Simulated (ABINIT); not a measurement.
System: zincblende BP, space group F-43m, 2 atoms in the primitive cell.

```xyz
2
Lattice="0.0000 2.2690 2.2690 2.2690 0.0000 2.2690 2.2690 2.2690 0.0000" Properties=species:S:1:pos:R:3 pbc="T T T"
P     3.4035    3.4035    3.4035
B     0.0000    0.0000    0.0000
```

Level of theory: RPBE, JTH PAW PBE v2.0, no spin polarisation, no spin-orbit coupling, 10×10×10 k mesh, 544 eV cutoff; code ABINIT.

What will the band structure look like? The path is Γ–X–W–K–Γ–L–U–W–L–K.

A semiconductor. The gap along this path is 1.25 eV and indirect, from the valence-band top at Γ to the conduction-band bottom between Γ and X; the smallest direct gap is 3.39 eV, at Γ. At X the lowest conduction band lies only 0.09 eV higher. Three bands meet at the valence-band top at Γ: it is triply degenerate (spin aside). The direct gaps are 5.68 eV at U, 5.54 eV at L and 5.46 eV at X.

The PAW data sets were made with another functional. LDA, GGA and most meta-GGA functionals understate gaps. The cell is at 4 GPa in this functional.

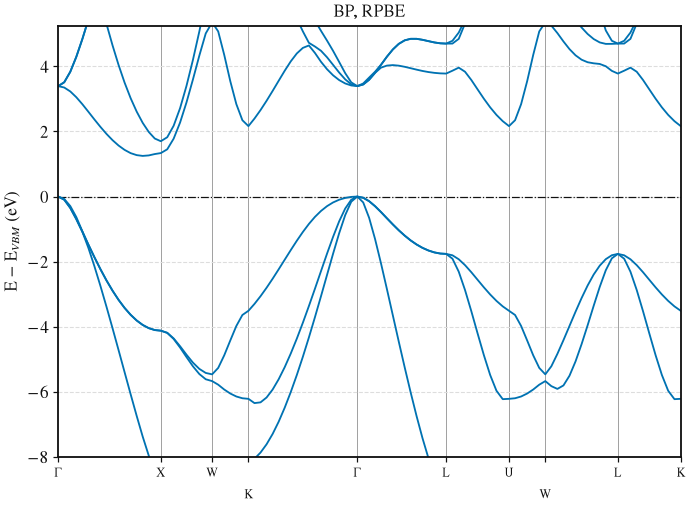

Band structure. Energies are counted from the top of the valence band. The path runs straight from each named point to the next.

Cost: the RPBE band structure behind this (2 atoms in its input) took 18 s (wall time) on one thread of Arm Neoverse V2. Launch command: `abinit run.abi > log 2>&1`. The host was shared, so the time is rough.
